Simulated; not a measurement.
A structure file:

```cif
data_structure
_symmetry_space_group_name_H-M 'P 2/m'
_symmetry_Int_Tables_number 10
_cell_length_a 3.2384
_cell_length_b 3.2216
_cell_length_c 6.4444
_cell_angle_alpha 90.000
_cell_angle_beta 90.715
_cell_angle_gamma 90.000
_cell_volume 67.23
loop_
_atom_site_label
_atom_site_type_symbol
_atom_site_symmetry_multiplicity
_atom_site_Wyckoff_symbol
_atom_site_fract_x
_atom_site_fract_y
_atom_site_fract_z
_atom_site_occupancy
Bi1 Bi 2 m 0.45575 0.00000 0.25042 1
```

Q: What does this file describe?

A: The element is bismuth. The space group is P2/m (No. 10); the lattice is primitive monoclinic. The cell holds two atoms. The neighbours of Bi are six Bi in an octahedral arrangement at 3.22 to 3.24 Å. The bonds build a three-dimensional framework.

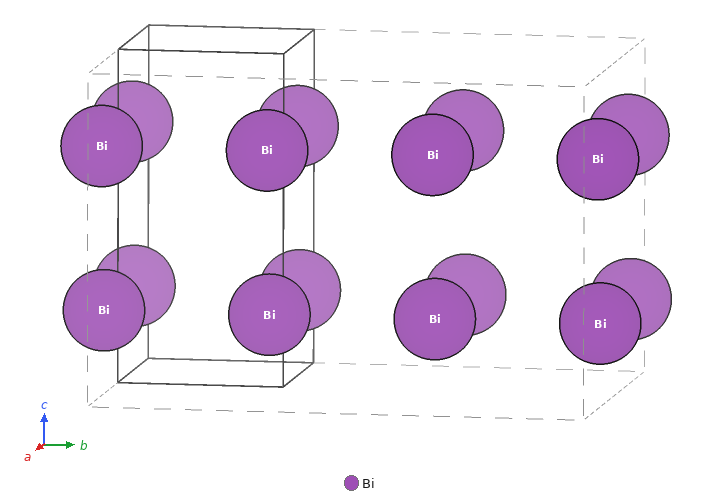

Structure drawing (spheres-only), viewed slightly off an axis. A 2×3×1 array of cells is drawn; the conventional unit cell has the solid edges. Colours: bismuth purple.

It goes back to a structure based on an entry of the Materials Project. Earlier steps of the study may have refined or changed the cell and positions. An electronic-structure calculation with the program was run on it.

The PBE single point behind this (2 atoms in its input) took 2 s on 2 threads of Arm Neoverse V1, with a peak memory of 0.34 GiB. Launch command: `dft run input.yaml --threads 2 --pin off --max-ram 5120MiB --backend cpu --events-out ev --progress --plain --runs-dir out`. The host was shared with other jobs. The program was a development build.
